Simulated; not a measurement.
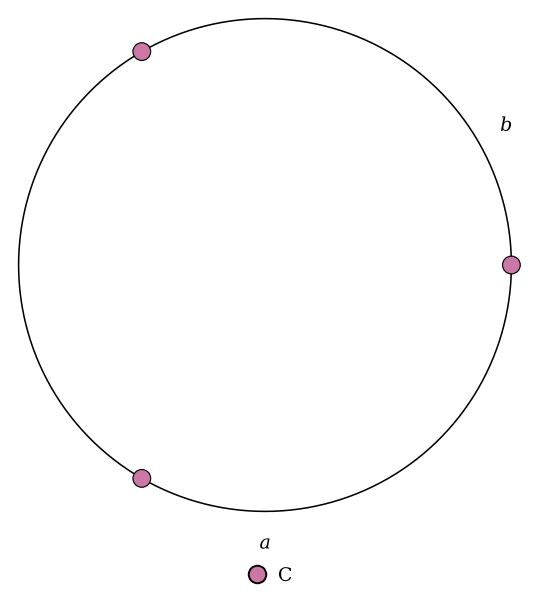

Directions from one carbon atom at (0, 0, 3/4) to its bonded neighbours, in stereographic projection down c (filled: above the plane of the page or in it, open: below). Crystal: C, coordinates from a relaxation with DFT PBE+D3(BJ), scalar-relativistic, plane waves, PAW. All values are computed from the atomic coordinates in the standard setting (tolerance 0.002 Å).

Neighbours are counted up to 1.76 Å for C.

```
CELL_PARAMETERS angstrom
2.46496 0.00000 0.00000
-1.23248 2.13472 0.00000
0.00000 0.00000 6.74054
ATOMIC_POSITIONS crystal
C 0.00000 0.00000 0.75000
C 0.00000 0.00000 0.25000
C 0.33333 0.66667 0.75000
C 0.66667 0.33333 0.25000
```

How many neighbours are there, and at what angles?

Answer. 3: 3 C at 1.42 Å. Angles between bonds: 120° (3×).

What is the site's symmetry in the crystal?

Answer. Point group -6m2 (D3h), order 12: one −6 axis, three twofold axes, four mirror planes. In P6_3/mmc, No. 194 this is Wyckoff position 2b.

Time and hardware: a run of the PBE+D3(BJ) cell relaxation behind this (4 atoms in its input) took 53 s of wall time on one thread of Arm Neoverse V2. The host was shared with other jobs. The program was a development build.
